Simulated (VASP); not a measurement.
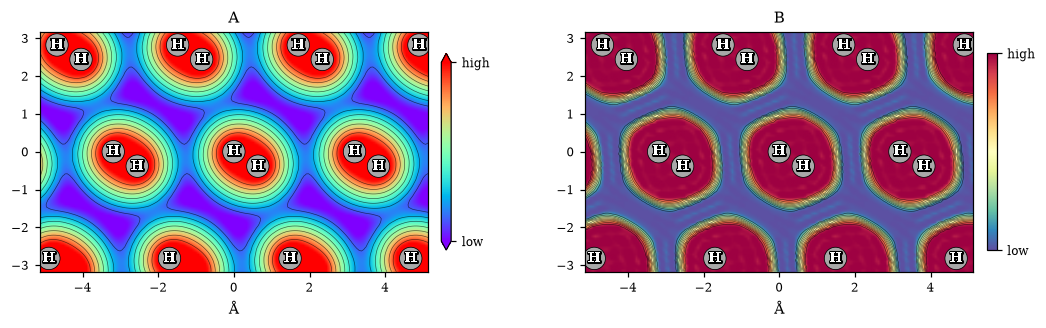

H: 2 fields on the (001) plane of the calculation cell, with unlabelled colour scales. Grey discs cover the atomic cores.

Space group Cmcm; a cell that goes back to a database of computed crystals (as listed there, or changed since), not necessarily the ambient phase; not relaxed (largest force 0.3 eV/Å).

These are results of Kohn-Sham DFT of a periodic cell, PBE, VASP PAW PBE potentials, recommended in VASP 6.6.1, not measurements.

Q: Match the panels to the quantities (electron localisation function and valence pseudo-density).

A: Panel A: valence pseudo-density. Panel B: electron localisation function. From the grid: H–H (0.74 Å): the density is about 1.9 e/Å³ at the midpoint; the ELF is about 1 at the midpoint.

Time and hardware: the PBE single point behind this (4 atoms in its input) took 16 s of wall time on one MPI rank of Intel Xeon 6975P-C (Granite Rapids). Command: `mpirun -np 1 vasp_std > vasp.out`. The host was shared with other jobs, which can slow a run.
